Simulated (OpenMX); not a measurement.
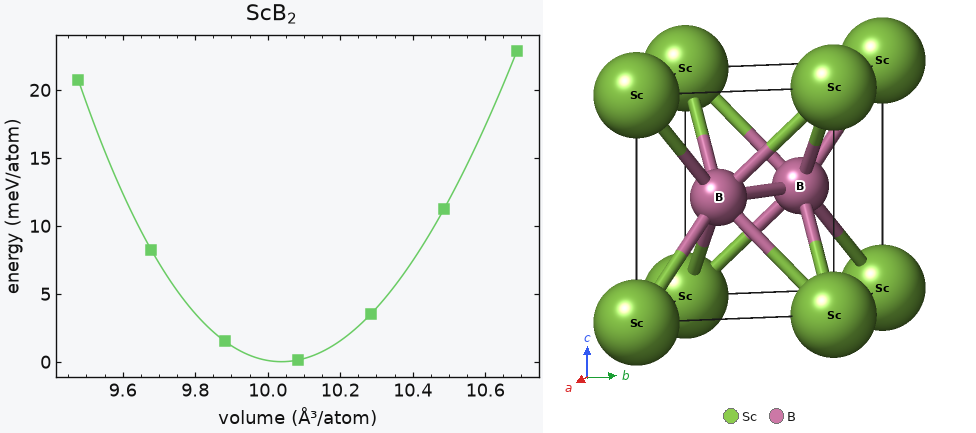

How it was computed, with OpenMX 3.8.5: DFT in numerical atomic orbitals with pseudopotentials, no spin polarisation; energies at scaled volumes of the given cell, shape and fractions fixed, counted from the fit's minimum, third-order Birch-Murnaghan fit. Level: PBE.

- k mesh: 11×11×9
- occupations: Fermi–Dirac
- smearing width: 0.05 eV
- potentials: OpenMX 2013 PBE set
- program settings: basis standard, basis files Sc Sc7.0-s3p2d2, basis files B B7.0-s2p2d1, grid cutoff 5442.28 eV, grid points 32-32-42

Cell as given: a = 3.150 Å, b = 3.150 Å, c = 3.520 Å, α = 90.00°, β = 90.00°, γ = 120.00°; 3 atoms.

Figure. Energy against volume for ScB₂, space group P6/mmm (No. 191). The conventional cell is drawn beside the plot.

A third-order Birch–Murnaghan fit gives V0 = 10.04 Å³/atom, B0 = 193 GPa and B′ = 3.9. The energy is 20.74 meV/atom at volume 9.48 Å³/atom and 22.83 meV/atom at 10.69 Å³/atom; the lowest computed point is at volume 10.08 Å³/atom (0.11 meV/atom), in a single well.

Note: the atomic fractions, and in a volume scan the shape, are frozen while scaling, which makes layered, chain and framework solids too stiff.

Timing: 7 of the runs behind this (PBE single point; inputs of 3 atoms) needed 2.3 to 2.8 min of wall time each (median 2.5 min), on one thread of Arm Neoverse V2. Launch command: `openmx ScB2.dat -nt 1 > ScB2.std`. The hosts were shared with other jobs, which can slow a run.
